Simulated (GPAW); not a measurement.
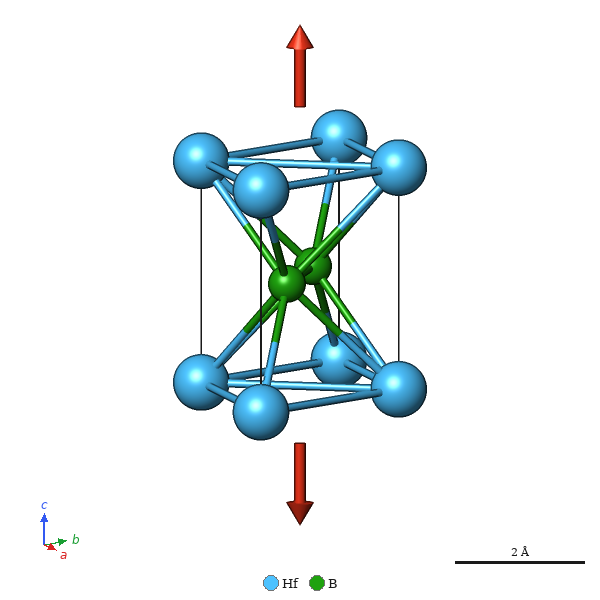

HfB₂, AlB₂ type, space group P6/mmm (No. 191). The run's cell of 3 atoms is drawn unstrained, with atoms on its boundary repeated; the arrows mark the Cartesian direction z (along c), along which it is stretched or compressed while the other dimensions are held. The atoms keep their fractional positions. The cell is a structure as deposited in the Crystallography Open Database.

Alike in all runs: GPAW 26.7.0; functional PBEsol; potentials PAW data sets generated in the run's folder for this functional; cutoff 800 eV; k mesh 8 × 8 × 7 on the run's cell of 3 atoms; occupations fermi-dirac, width 0.05 eV; no spin polarisation; no spin-orbit coupling. Stress is positive in compression, averaged over the directions named.

| strain (%) | ΔE (meV/atom) | stress along z (GPa) | stress across, x/y (GPa) |
| --- | --- | --- | --- |
| −4 | 12.2 | 14.98 | 3.12 |
| −2 | 0.3 | 4.58 | -0.09 |
| −1 | -1.2 | 0.11 | -1.69 |
| 0 | 0.0 | -4.42 | -3.04 |
| +1 | 4.0 | -8.86 | -4.20 |
| +2 | ? | ? | ? |
| +4 | 31.5 | -20.56 | -7.26 |

Question: How stiff is the crystal along the strain, and what belongs in the row left out?

Answer: The slope at zero strain is -443 GPa per unit strain, so the clamped-ion stiffness of this cell along z (C33 in these Cartesian axes) is about 440 GPa. The fit puts the stress at +2 % at -12.95 GPa. The run gave -13.06 GPa along, -5.28 GPa across and ΔE = 10.7 meV/atom.

Question: At which strain does the stress along the strained direction vanish?

Answer: Near −1.0 %: the cell as given is stretched along it at this level of theory (-4.4 GPa), so the energy is least there and not at zero.

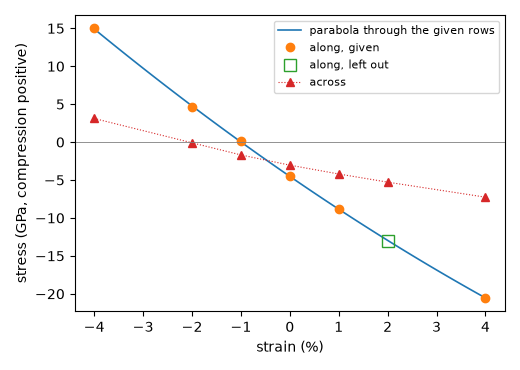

Stress against strain.

Caveat: the density grid can change from cell to cell, which puts small steps into energies and stress; the slope belongs to a cell under 4 GPa of tension, not to the crystal at rest; spin-orbit coupling is left out, which matters for Hf, if less for volumes and forces than for levels.

Timing: 7 timed runs behind this (PBEsol single point; inputs of 3 atoms) took 22 to 23 s of wall time each (median 23 s), on one thread of Arm Neoverse V2. The hosts were shared with other jobs, which can slow a run.
